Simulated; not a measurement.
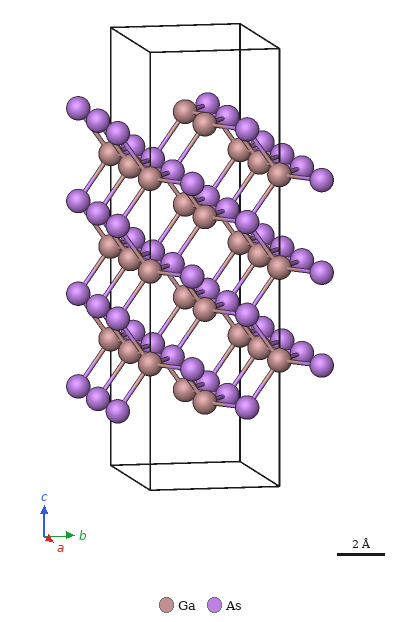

**Figure 1.** The structure (ball-and-stick view of the 2 × 1 repeat of the cell, with the vacuum cut short, seen slightly off an axis; bonded neighbours outside the cell are drawn too). Near neighbours in the crystal (not all of them lie inside the picture): Ga has 3 As at 2.49 Å; As has 3 Ga at 2.49 Å; Ga has 4 As at 2.49 Å; As has 4 Ga at 2.49 Å.

# Single-point calculation of GaAs

The run: single-point calculation of GaAs (slab, 14 atoms in the cell). Method and program: DFT PBE, scalar-relativistic, plane waves, PAW, no spin polarisation.

The structure derives from an entry of the Crystallography Open Database. Figures and captions count atoms from 1; the log counts them from 0 in places.

**The input**
```yaml
crystal:
  lattice:
    - [4.0626004514, 0.0, 0.0]
    - [0.0, 5.7453846568, 0.0]
    - [0.0, 0.0, 27.1878013541]
  atoms:
    - { symbol: Ga, position: [0.5, 0.5, 0.2758590113] }
    - { symbol: As, position: [0.0, 0.75, 0.2758590113] }
    - { symbol: Ga, position: [0.0, 0.0, 0.3505726742] }
    - { symbol: As, position: [0.5, 0.25, 0.3505726742] }
    - { symbol: Ga, position: [0.5, 0.5, 0.4252863371] }
    - { symbol: As, position: [0.0, 0.75, 0.4252863371] }
    - { symbol: Ga, position: [0.0, 0.0, 0.5] }
    - { symbol: As, position: [0.5, 0.25, 0.5] }
    - { symbol: Ga, position: [0.5, 0.5, 0.5747136629] }
    - { symbol: As, position: [0.0, 0.75, 0.5747136629] }
    - { symbol: Ga, position: [0.0, 0.0, 0.6494273258] }
    - { symbol: As, position: [0.5, 0.25, 0.6494273258] }
    - { symbol: Ga, position: [0.5, 0.5, 0.7241409887] }
    - { symbol: As, position: [0.0, 0.75, 0.7241409887] }
basis:
  ecutwfc: 420
kpoints:
  mp_grid: { grid: [9, 6, 1] }
hamiltonian:
  xc: pbe
scf:
  occupations: { method: gaussian, width: 0.05 }
output:
  forces: true
  stress: true
  eigenvalues: true
efield:
  axis: 3
  dipole_correction: true
```

Launch command:
```bash
dft run input.yaml --threads 1 --pin off --max-ram 2560MiB --backend cpu --events-out ev --progress --plain --runs-dir out
```

**The program's output**
```
Engine: dft, x86_64-unknown-linux-gnu
Pseudopotentials: kind: paw
Pseudopotential: Ga, paw, valence charge 13, recommended cutoff 420 eV (normal), Ga.paw
Pseudopotential: As, paw, valence charge 15, recommended cutoff 420 eV (normal), As.paw
Functional definition: PBE
  parameter kappa = 0.804
  parameter beta = 0.06672455060314922
  exchange = pbe_x(kappa = kappa, mu = beta*pi^2/3)
  correlation = pbe_c(beta = beta)
Crystal: 14 atoms, lattice volume = 634.596 Å³
Basis set: ecut = 420 eV, 12465 PW (Γ), exchange–correlation on 60×80×384 points (8 copies of the dense FFT grid, shifted against one another)
Bands: 118, of which v1, the nominal top of the filled ones, is band 98 counted from 1 (97 counted from 0)
Symmetry: 2 space group operations
k-points: 20 of 54 (time reversal used)
Non-local potential: Ga, projectors of the file, l = 0: 2, l = 1: 2, l = 2: 3, l = 3: 1
Non-local potential: As, projectors of the file, l = 0: 2, l = 1: 2, l = 2: 3, l = 3: 1
PAW form: soft (Blöchl's): semilocal exchange-correlation on the pseudo side does not see the compensation charge
PAW one-centre angular grid: Ga, 590 points (default); XC on 64 Gauss nodes
PAW one-centre angular grid: As, 590 points (default); XC on 64 Gauss nodes
Initial density: superposition of atomic densities (neutral atoms: chi_scale 0, normalization atom), corrected by the library's trained network
Initial wavefunctions: pseudopotential atomic-orbital guess
Functional: x = pbe(κ = 0.804, μ = 0.2195149727645171), c = pbe(β = 0.06672455060314922)
SCF iter   1: F=—  HF=-60475.990565 eV  |F-HF|=—  |Δ(HF+E_count)|=         —  Δρ=2.35e-3  dr2=9.15e-2  ethr=1.77e-3  p=0.000 e·Å  D=1.71e-13 V/Å  ΔV_dip=-0.00 eV  dr2_dipole=3.83e-9  V_vac-E_F(+/−)=4.68/4.68 eV  ⟨swp⟩=5.7  Hψ=8201  notcnv=0  defer=129
efield: sawtooth ramp at fractional position 0.9500 (placed from the atoms, in the widest stretch of the axis that holds none; the zero of the levels goes with the place), width 0.1000; the density the first Hamiltonian is built on has a dipole p = 0.000 e·Å; the dipole correction subtracts the counter field D = 1.71e-13 V/Å, which shifts the + side's vacuum level by -0.00 eV against the − side's; the planar-averaged density in the ramp window peaks in size at 8.8e-6 e/Å³
preconditioner: auto → Resta (q_TF=auto, 2.243 Å⁻¹)  ε∞=2.4  [insulator: Δε(μ)=0.200 eV  Ē_g=13.993 eV  σ=0.050 eV  W_gap=1.00  n_scr=136 (ndim 8)  ℏωp=16.5 eV  f_vac=0.458  D(μ)=0.04/eV (n_scr^D=0)  ε∞_Penn≈2.4  vacuum switching on, ρ_ref=1.4e-2 e/Å³]
SCF iter   2: F=—  HF=-60475.969116 eV  |F-HF|=—  |Δ(HF+E_count)|=   2.14e-2  Δρ=1.08e-3  dr2=2.46e-2  ethr=4.67e-5  p=0.000 e·Å  D=1.09e-5 V/Å  ΔV_dip=-0.00 eV  dr2_dipole=8.65e-8  V_vac-E_F(+/−)=4.71/4.71 eV  ⟨swp⟩=3.0  Hψ=4309  notcnv=0  defer=263
preconditioner: auto → LDOS  [insulator: Δε(μ)=0.160 eV  Ē_g=13.990 eV  σ=0.050 eV  W_gap=0.98  n_scr=136 (ndim 8)  ℏωp=16.5 eV  f_vac=0.457  D(μ)=0.19/eV (n_scr^D=2)  ε∞_Penn≈2.4  β→1.0]
SCF iter   3: F=—  HF=-60475.968542 eV  |F-HF|=—  |Δ(HF+E_count)|=   5.74e-4  Δρ=4.72e-4  dr2=4.18e-3  ethr=1.25e-5  p=0.000 e·Å  D=3.16e-6 V/Å  ΔV_dip=-0.00 eV  dr2_dipole=1.25e-8  V_vac-E_F(+/−)=4.67/4.67 eV  ⟨swp⟩=2.0  Hψ=3681  notcnv=0  defer=263
SCF iter   4: F=—  HF=-60475.968099 eV  |F-HF|=—  |Δ(HF+E_count)|=   4.43e-4  Δρ=1.76e-4  dr2=6.74e-4  ethr=2.13e-6  p=0.000 e·Å  D=4.12e-6 V/Å  ΔV_dip=-0.00 eV  dr2_dipole=1.35e-8  V_vac-E_F(+/−)=4.68/4.68 eV  ⟨swp⟩=2.0  Hψ=3557  notcnv=0  defer=263
SCF iter   5: F=—  HF=-60475.968069 eV  |F-HF|=—  |Δ(HF+E_count)|=   2.92e-5  Δρ=5.99e-5  dr2=5.14e-5  ethr=3.44e-7  p=0.000 e·Å  D=2.49e-6 V/Å  ΔV_dip=-0.00 eV  dr2_dipole=5.52e-9  V_vac-E_F(+/−)=4.68/4.68 eV  ⟨swp⟩=2.0  Hψ=3357  notcnv=0  defer=263
SCF iter   6: F=—  HF=-60475.968207 eV  |F-HF|=—  |Δ(HF+E_count)|=   1.37e-4  Δρ=2.14e-5  dr2=3.49e-6  ethr=2.62e-8  p=0.000 e·Å  D=1.66e-6 V/Å  ΔV_dip=-0.00 eV  dr2_dipole=2.47e-9  V_vac-E_F(+/−)=4.68/4.68 eV  ⟨swp⟩=2.0  Hψ=3771  notcnv=0  defer=263
SCF iter   7: F=—  HF=-60475.968212 eV  |F-HF|=—  |Δ(HF+E_count)|=   4.68e-6  Δρ=8.27e-6  dr2=5.83e-7  ethr=1.78e-9  p=0.000 e·Å  D=9.86e-7 V/Å  ΔV_dip=-0.00 eV  dr2_dipole=8.54e-10  V_vac-E_F(+/−)=4.68/4.68 eV  ⟨swp⟩=2.0  Hψ=3372  notcnv=0  defer=263
SCF iter   8: F=-60475.968212 eV  HF=-60475.968212 eV  |F-HF|=9.05e-8  |Δ(HF+E_count)|=   6.42e-7  Δρ=2.39e-6  dr2=3.97e-8  ethr=5.10e-11  p=0.000 e·Å  D=6.30e-7 V/Å  ΔV_dip=-0.00 eV  dr2_dipole=3.60e-10  V_vac-E_F(+/−)=4.68/4.68 eV  ⟨swp⟩=14.2  Hψ=11719  notcnv=0
SCF 1 converged in 8 iterations: F = -60475.968212 eV  dr2 = 3.97e-8
  greatest PAW one-centre occupation: 0.999 electrons in one spin orbital (limit 2), on the As atom at site 13 (counted from 0), in its partial waves of l = 2
```

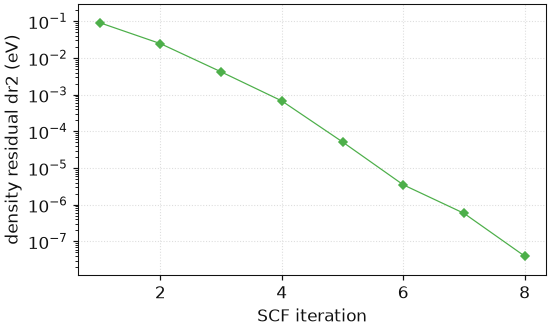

**Figure 2.** Convergence of the self-consistent field: density residual dr2 against the SCF iteration. The residual falls at every step.

```
SCF converged after 8 iterations
Free energy (F): -60475.968212 eV
Harris-Foulkes:  -60475.968212 eV  (|F-HF|=9.05e-8)
Internal energy: -60475.967807 eV  (E = F + TS)
E sigma→0 (E₀):  -60475.968010 eV
Entropy (-TS):   -0.000405 eV (-0.029 meV/atom)
Fermi energy:    1.745700 eV
Dipole field:    D = -0.000014 V/Å  (p = -0.000048 e·Å, saw-weighted, corrected)
Work function:   Φ+ = 4.6766 eV   Φ− = 4.6762 eV
Levels:          The Fermi level and band energies are counted from a zero that moves with the ramp; work functions are not
--- Per-component energies (eV) ---
  E_band       = -3430.187902
  E_kinetic    = 1521.959006
  E_local      = -184097.806793  (includes V_loc(G=0)·N_el)
  E_nonlocal   = -1723.968032
  E_hartree    = 91535.934720
  E_xc         = -1032.207901
  E_vxc        = -952.173863  (∫ρ·V_xc dr)
  E_paw        = -26765.527541  (= ΣΔE_a)
  E_vpaw       = -1250.083605  (= ΣTr[D̂ρ^β])
  E_aug_tail   = -0.000789  (compensation charges beyond the density's cutoff)
  E_efield     = 0.000000  (sawtooth field / dipole correction)
  E_vefield    = 0.000000  (∫n·V_field dr)
  E_ewald      = 60085.649522
  E_smearing   = -0.000405  (= −TS)
  E_closure    = 0.000000  (closes the sum)
  Σ components = -60475.968212   (vs F -60475.968212, Δ=0.00e0)
--- Forces (eV/Å), atoms counted from 1 ---
  atom   1  Ga     0.00000000     1.03221934     1.25027046
  atom   2  As     0.00000000    -0.20675997    -1.31244275
  atom   3  Ga     0.00000000    -0.36035059     0.25029191
  atom   4  As     0.00000000    -0.60967032    -0.44676448
  atom   5  Ga     0.00000000     0.32323858     0.13532000
  atom   6  As     0.00000000    -0.01400813     0.05021610
  atom   7  Ga     0.00000000    -0.17038475    -0.00000317
  atom   8  As     0.00000000    -0.15885386     0.00000368
  atom   9  Ga     0.00000000     0.32323842    -0.13532628
  atom  10  As     0.00000000    -0.01400754    -0.05020992
  atom  11  Ga     0.00000000    -0.36035119    -0.25029628
  atom  12  As     0.00000000    -0.60967056     0.44677116
  atom  13  Ga     0.00000000     1.03221569    -1.25027219
  atom  14  As     0.00000000    -0.20676012     1.31244208
  max |Σ_I F_I| component: 9.50e-5 eV/Å
--- Stress (GPa, compression-positive) ---
       -0.524424      -0.000000      -0.000000
       -0.000000      -0.504791      -0.000005
       -0.000000      -0.000005       0.404184
  P = ⅓ Tr σ = -0.2083 GPa (-2.083 kbar)
--- Band table (eV; the first three rows and the last of 20) ---
  k-point 0: bands = ["-33.5556", "-33.5556", "-33.5454", "-33.5454", "-33.5452", "-33.5452", "-33.5350", "-33.5337", "-33.5310", "-33.5310", "-33.5275", "-33.5275", "-33.5244", "-33.5224", "-33.5170", "-33.3995", "-33.3995", "-33.3991", "-33.3989", "-33.3870", "-33.3869", "-33.3849", "-33.3845", "-33.3825", "-33.3824", "-32.9831", "-32.9831", "-32.9807", "-32.9807", "-32.8878", "-32.8878", "-32.8741", "-32.8740", "-32.8486", "-32.8486", "-13.2532", "-13.2531", "-13.2439", "-13.2436", "-13.1923", "-13.1892", "-13.1892", "-13.1719", "-13.1714", "-13.1400", "-13.1158", "-13.1151", "-13.1150", "-13.1128", "-13.0862", "-13.0861", "-13.0831", "-13.0794", "-13.0698", "-13.0653", "-13.0456", "-13.0284", "-12.9996", "-12.9988", "-12.9984", "-12.9780", "-12.9722", "-12.9585", "-12.9584", "-12.9438", "-12.9438", "-12.9134", "-12.9133", "-12.9067", "-12.9065", "-10.6193", "-10.2214", "-9.6587", "-8.9801", "-8.5471", "-8.3193", "-8.2878", "-4.8906", "-4.6729", "-4.2491", "-3.5377", "-2.3440", "-1.7897", "-1.7356", "-1.1267", "-0.8691", "-0.8445", "-0.7465", "-0.3914", "-0.0397", "0.1044", "0.5442", "0.6976", "1.0424", "1.1811", "1.5091", "1.6151", "1.6274", "1.9502", "2.6406", "3.3801", "3.6142", "3.7123", "4.0856", "4.0973", "4.1280", "4.6738", "4.7589", "5.3896", "5.5048", "5.6592", "5.9219", "6.0393", "6.0510", "6.1156", "6.4382", "6.5717", "7.0167"]
  k-point 1: bands = ["-33.5556", "-33.5556", "-33.5454", "-33.5454", "-33.5452", "-33.5452", "-33.5350", "-33.5337", "-33.5310", "-33.5310", "-33.5275", "-33.5275", "-33.5244", "-33.5224", "-33.5170", "-33.3995", "-33.3995", "-33.3991", "-33.3989", "-33.3870", "-33.3869", "-33.3849", "-33.3845", "-33.3825", "-33.3824", "-32.9831", "-32.9831", "-32.9807", "-32.9807", "-32.8878", "-32.8878", "-32.8741", "-32.8740", "-32.8486", "-32.8486", "-13.2536", "-13.2534", "-13.2434", "-13.2432", "-13.1907", "-13.1893", "-13.1893", "-13.1716", "-13.1714", "-13.1398", "-13.1153", "-13.1146", "-13.1144", "-13.1129", "-13.0862", "-13.0861", "-13.0830", "-13.0795", "-13.0702", "-13.0654", "-13.0493", "-13.0297", "-13.0003", "-12.9998", "-12.9997", "-12.9786", "-12.9730", "-12.9584", "-12.9581", "-12.9440", "-12.9440", "-12.9133", "-12.9131", "-12.9065", "-12.9062", "-10.5209", "-10.1336", "-9.5961", "-8.9774", "-8.7215", "-8.4643", "-8.4504", "-4.5713", "-4.5172", "-4.2855", "-3.7667", "-2.7430", "-1.5528", "-1.4509", "-1.3173", "-0.8200", "-0.6419", "-0.5754", "-0.3003", "-0.0289", "0.1668", "0.3683", "0.7077", "1.1035", "1.2092", "1.3377", "1.3690", "1.6700", "2.3698", "2.4545", "3.3639", "3.4887", "3.6958", "3.8217", "3.9662", "4.1841", "4.4780", "4.6623", "5.5905", "5.7617", "5.8702", "6.0618", "6.1019", "6.1765", "6.3969", "6.4538", "6.5184", "6.7441"]
  k-point 2: bands = ["-33.5556", "-33.5556", "-33.5454", "-33.5454", "-33.5452", "-33.5452", "-33.5350", "-33.5337", "-33.5310", "-33.5310", "-33.5275", "-33.5274", "-33.5244", "-33.5224", "-33.5170", "-33.3995", "-33.3995", "-33.3991", "-33.3989", "-33.3870", "-33.3869", "-33.3849", "-33.3845", "-33.3825", "-33.3824", "-32.9831", "-32.9831", "-32.9807", "-32.9807", "-32.8878", "-32.8878", "-32.8741", "-32.8740", "-32.8486", "-32.8486", "-13.2543", "-13.2541", "-13.2427", "-13.2424", "-13.1894", "-13.1893", "-13.1873", "-13.1717", "-13.1704", "-13.1395", "-13.1145", "-13.1137", "-13.1132", "-13.1132", "-13.0862", "-13.0861", "-13.0829", "-13.0797", "-13.0710", "-13.0655", "-13.0566", "-13.0325", "-13.0031", "-13.0025", "-13.0001", "-12.9799", "-12.9745", "-12.9580", "-12.9575", "-12.9444", "-12.9444", "-12.9130", "-12.9129", "-12.9061", "-12.9058", "-10.2354", "-9.8834", "-9.4377", "-9.2207", "-9.0892", "-8.7102", "-8.6739", "-4.4054", "-4.3858", "-3.8063", "-3.7466", "-3.2728", "-2.2886", "-1.4179", "-0.7608", "-0.6669", "-0.3361", "-0.1440", "-0.0392", "0.2756", "0.3314", "0.6733", "0.6849", "0.7326", "0.9743", "0.9866", "1.3640", "1.3741", "2.2247", "2.2874", "3.1794", "3.3541", "3.7118", "3.9171", "4.0437", "4.2764", "4.3417", "4.7831", "5.3487", "5.7353", "6.1748", "6.1886", "6.4563", "6.4651", "6.5434", "6.5466", "6.7770", "6.8770"]
  k-point 19: bands = ["-33.5551", "-33.5551", "-33.5457", "-33.5457", "-33.5452", "-33.5451", "-33.5345", "-33.5337", "-33.5313", "-33.5313", "-33.5268", "-33.5268", "-33.5247", "-33.5228", "-33.5163", "-33.3999", "-33.3998", "-33.3984", "-33.3981", "-33.3866", "-33.3865", "-33.3849", "-33.3844", "-33.3827", "-33.3826", "-32.9823", "-32.9823", "-32.9810", "-32.9810", "-32.8878", "-32.8878", "-32.8743", "-32.8743", "-32.8482", "-32.8482", "-13.2503", "-13.2500", "-13.2281", "-13.2280", "-13.2206", "-13.2206", "-13.1844", "-13.1788", "-13.1770", "-13.1534", "-13.1434", "-13.1067", "-13.1061", "-13.1060", "-13.0863", "-13.0852", "-13.0798", "-13.0767", "-13.0756", "-13.0696", "-13.0334", "-13.0197", "-13.0133", "-12.9870", "-12.9867", "-12.9752", "-12.9742", "-12.9666", "-12.9593", "-12.9588", "-12.9502", "-12.9217", "-12.9213", "-12.8961", "-12.8961", "-9.1372", "-8.9908", "-8.8928", "-8.6678", "-8.6202", "-8.0289", "-7.9832", "-4.6955", "-4.6313", "-4.6296", "-4.5526", "-4.4871", "-4.2947", "-4.2868", "-1.6874", "-1.6724", "-1.4638", "-1.3036", "-0.7607", "-0.7165", "-0.5895", "-0.5292", "0.0022", "0.1786", "0.2147", "0.4403", "1.0470", "1.5134", "1.8113", "2.3083", "3.5760", "3.9818", "4.5329", "5.0339", "5.3337", "5.6848", "5.9197", "6.1320", "6.1808", "6.2142", "6.3954", "6.4919", "6.6029", "6.6752", "6.7141", "6.8928", "7.0430", "7.5819"]
```

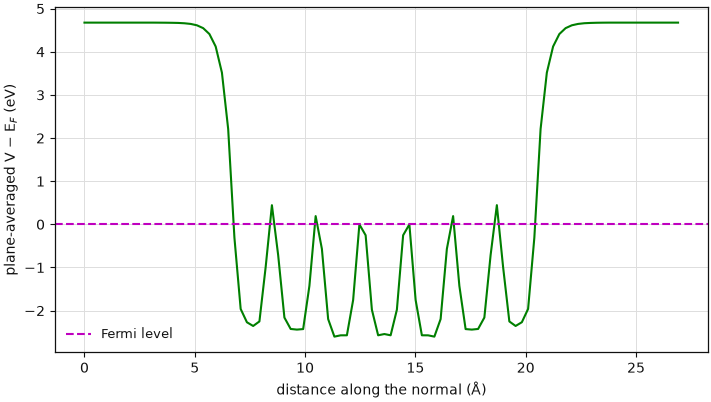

**Figure 3.** Plane average of the electrostatic potential energy of an electron across the cell, from the Fermi level. The vacuum level lies 4.68 eV above the Fermi level.

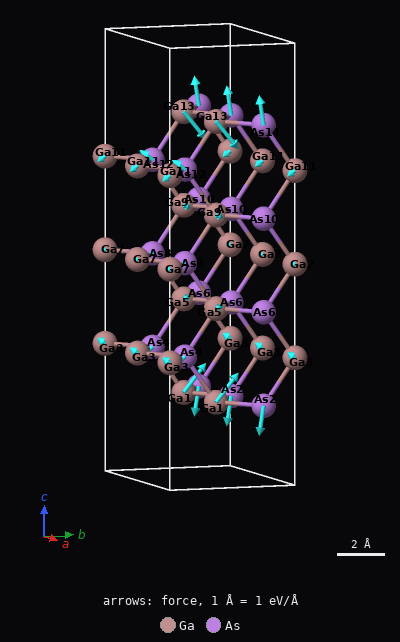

**Figure 4.** Forces on the atoms as teal arrows (ball-and-stick view of the 2 × 1 repeat of the cell, with the vacuum cut short, seen slightly off an axis; atoms are numbered from 1 in the order of the input); the smallest are left out. The largest act on Ga1, Ga13 (1.62 eV/Å); As2, As14 (1.33 eV/Å); As4, As12 (0.76 eV/Å). The geometry is not a stationary point of this energy.

**Results in brief**

- outcome: converged
- electrons treated: 196
- free energy: −60475.9682 eV
- vacuum level above the Fermi level, top face: 4.68 eV
- vacuum level above the Fermi level, bottom face: 4.68 eV
- Fermi energy: 1.746 eV
- gap on the k-point mesh: 0.14 eV
- vacuum level above the Fermi level (upper face): 4.68 eV
- largest force (length of the vector): 1.621 eV/Å
- hardware: 1 thread of Intel Xeon (Sapphire Rapids), 64 GiB of memory available, shared host
- wall time: 100 s
- peak memory: 1.4 GiB
